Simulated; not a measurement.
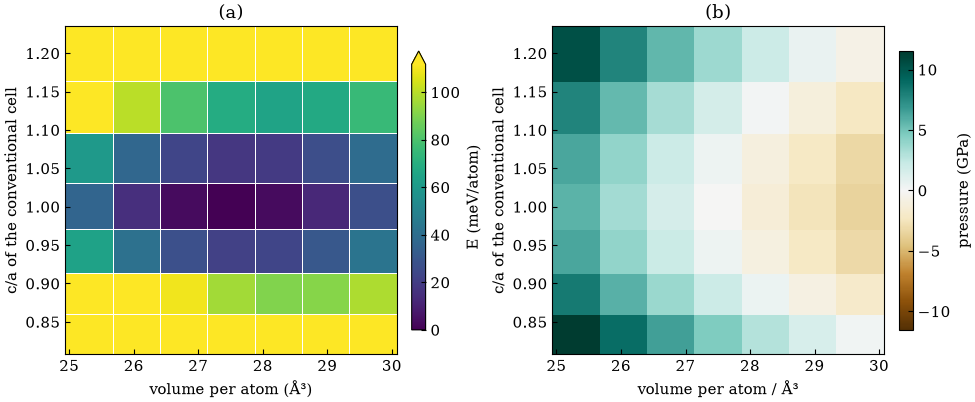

InSb (Fm-3m, No. 225; 2 atoms in the cell). The energy is mapped over volume and the cell's shape. First axis: volume per atom. Second axis: c/a of the conventional cell. Nothing is relaxed (symmetry fixes all fractional coordinates). The grid has 7 × 7 points. Points are written as (first, second). All energies are given in meV/atom relative to the lowest grid point. The calculation used DFT PBEsol, scalar-relativistic, plane waves, PAW. Settings: cutoff 420 eV, k-mesh 14×14×14, gaussian smearing 0.15 eV, no spin polarisation.

Panel (a) is the energy and panel (b) the computed pressure on the same grid.

In the figure: one coloured cell a grid point, one colour for all values above the top of the scale.

How does the pressure vary over the map, and what is it at the lowest grid point?

It runs from −3.6 GPa at (29.71 Å³, 1.000) to 11.5 GPa at (25.30 Å³, 0.834). At the lowest grid point, (27.51 Å³, 1.000), it is 0.0 GPa. The pressure is minus the slope of the energy with volume, so it vanishes at the true minimum, which need not be a grid point.

| c/a of the conventional cell ↓, volume per atom → | 25.30 | 26.04 | 26.77 | 27.51 | 28.24 | 28.97 | 29.71 |
| --- | --- | --- | --- | --- | --- | --- | --- |
| 1.200 | 10.4 | 7.8 | 5.6 | 3.6 | 2.0 | 0.6 | −0.7 |
| 1.129 | 7.8 | 5.4 | 3.4 | 1.6 | 0.1 | −1.2 | −2.3 |
| 1.062 | 6.3 | 4.0 | 2.1 | 0.4 | −1.0 | −2.2 | −3.3 |
| 1.000 | 5.7 | 3.5 | 1.6 | 0.0 | −1.4 | −2.6 | −3.6 |
| 0.941 | 6.3 | 4.0 | 2.1 | 0.4 | −1.0 | −2.2 | −3.2 |
| 0.886 | 8.2 | 5.8 | 3.8 | 2.0 | 0.5 | −0.8 | −2.0 |
| 0.834 | 11.5 | 8.9 | 6.6 | 4.6 | 2.9 | 1.5 | 0.2 |

PAW datasets: the set soft_1.

Run time: the run behind this (2 atoms in its input) needed 18 min of wall time on one thread of Arm Neoverse N1. Command: `dft run input.yaml --threads 1 --pin off --max-ram 2048MiB --backend cpu --events-out ev --progress --plain --runs-dir out`. The host was shared, so the time is rough. The program was a development build.
